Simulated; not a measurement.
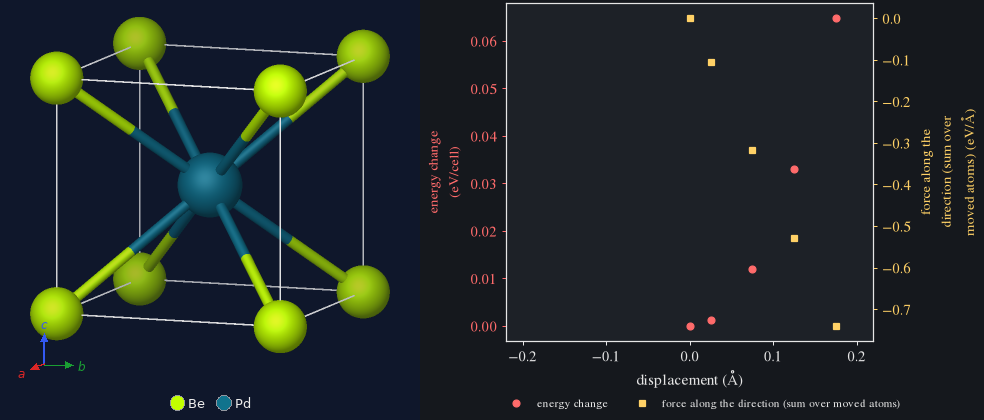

Plotted: energy change and force along the direction (sum over moved atoms) against displacement for BePd, space group Pm-3m (No. 221). The cell is drawn beside the plot.

Starting cell:
```yaml
crystal:
  lattice:
    - [2.81300, 0.00000, 0.00000]
    - [0.00000, 2.81300, 0.00000]
    - [0.00000, 0.00000, 2.81300]
  atoms:
    - { symbol: Be, position: [0.00000, 0.00000, 0.00000] }
    - { symbol: Pd, position: [0.50000, 0.50000, 0.50000] }
```

Method: all atoms of one element of a crystal moved along a line, all else fixed, by plane-wave density functional theory with PAW datasets, free energies less that of the undisturbed cell; scalar-relativistic. Level: r2SCAN, no spin polarisation.

```csv
setting,value
wave cutoff,500 eV
k mesh,16×16×16
occupations,Gaussian
smearing width,0.15 eV
k shift,"(0, 0, 0) (mesh steps)"
start,as given
moved element,Pd
direction,"(1, 0, 0) (Cartesian unit vector)"
```

The points at displacement −0.15, −0.05, 0.1 and 0.2 follow from computed ones by symmetry.

The points at displacement −0.200 Å, −0.150 Å, −0.100 Å, −0.050 Å, 0.050 Å, 0.100 Å, 0.150 Å and 0.200 Å are left out of the plot. What values does the calculation give there?

| displacement (Å) | energy change (eV/cell) | force along the direction (sum over moved atoms) (eV/Å) |
| --- | --- | --- |
| −0.200 | 0.0846 | 0.85 |
| −0.150 | 0.0476 | 0.64 |
| −0.100 | 0.0211 | 0.42 |
| −0.050 | 0.0053 | 0.21 |
| 0.050 | 0.0053 | −0.21 |
| 0.100 | 0.0211 | −0.42 |
| 0.150 | 0.0476 | −0.64 |
| 0.200 | 0.0846 | −0.85 |

Limits of the calculation: reference crystal is not relaxed.

Cost: 9 of the runs behind this (r2SCAN single point; inputs of 2 atoms) took 7.8 to 39 s of wall time each (median 30 s), on one thread of Arm Neoverse V1 or Arm Neoverse V2. Launch command: `dft run input.yaml --threads 1 --pin off --max-ram 2560MiB --backend cpu --events-out ev --progress --plain --runs-dir out`. The hosts were shared, and the program was a development build.
